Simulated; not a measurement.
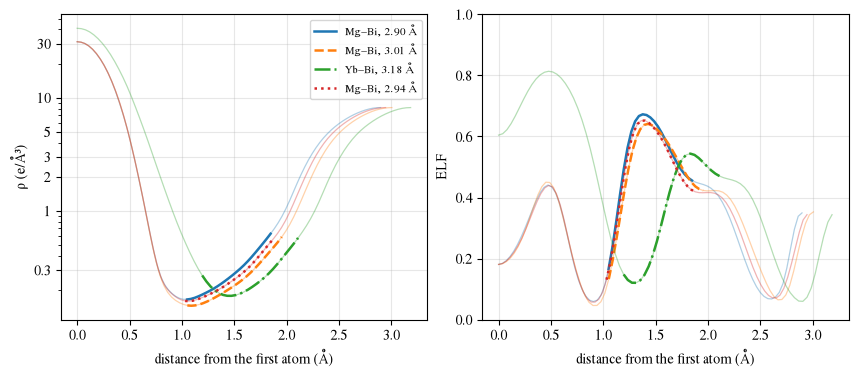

*Yb3Mg8Bi8 (cell with a defect). Valence electron density and ELF along straight lines between neighbouring atoms. Thin, pale parts lie inside the atomic spheres.*

Computed without spin polarisation; no Hubbard U on the f states and no spin–orbit coupling.

Computed with DFT PBEsol, scalar-relativistic, plane waves, PAW.

In a PAW calculation such maps are meaningful between the atoms, not at the nuclei.

```
Yb Mg Bi
1.0
     2.36600   -4.09803    7.47690
     2.36600   -4.09803   -7.47690
     4.73199    8.19605    0.00000
Yb Mg Bi
3 8 8
Direct
  0.50000 0.50000 0.50000
  0.00000 0.00000 0.00000
  0.50000 0.50000 0.00000
  0.97513 0.34429 0.33472
  0.49042 0.85959 0.33472
  0.98281 0.34423 0.82704
  0.48317 0.85501 0.83818
  0.51683 0.14499 0.16182
  0.01719 0.65577 0.17296
  0.50958 0.14041 0.66528
  0.02487 0.65571 0.66528
  0.77981 0.55178 0.33411
  0.28233 0.05430 0.33411
  0.78418 0.54756 0.83174
  0.27420 0.05725 0.83145
  0.72580 0.94275 0.16855
  0.21582 0.45244 0.16826
  0.71767 0.94570 0.66589
  0.22019 0.44822 0.66589
```

What can be read from the curves?

Answer. Mg–Bi (2.90 Å): ρ at the midpoint is about 0.25 e/Å³; the ELF peaks at about 0.65 in the valence shell of Bi, 1.5 Å from its nucleus, and is about 0.65 at the midpoint.
Mg–Bi (3.01 Å): ρ at the midpoint is about 0.22 e/Å³, with its minimum of 0.15 e/Å³ about 1.1 Å from Mg; the ELF peaks at about 0.65 in the valence shell of Bi, 1.6 Å from its nucleus, and is about 0.65 at the midpoint.
Yb–Bi (3.18 Å): the density is about 0.19 e/Å³ at the midpoint; the ELF peaks at about 0.55 in the valence shell of Bi, 1.4 Å from its nucleus, and drops to about 0.10 between the two atoms: no shared electron pair shows on this line.
Mg–Bi (2.94 Å): ρ is about 0.24 e/Å³ halfway, with its minimum of 0.16 e/Å³ about 1.1 Å from Mg; the ELF peaks at about 0.65 in the valence shell of Bi, 1.6 Å from its nucleus, and is about 0.65 at the midpoint.

The PBEsol relaxation behind this (19 atoms in its input) needed 18 s (wall time) on 8 threads of AMD EPYC 9R45 (Zen 5), with a peak memory of 3.6 GiB. The command was `dft run input.yaml --threads 8 --pin off --max-ram 14336MiB --backend cpu --events-out ev --progress --plain --runs-dir out`. The host was shared, so the time is rough. The program was a development build.
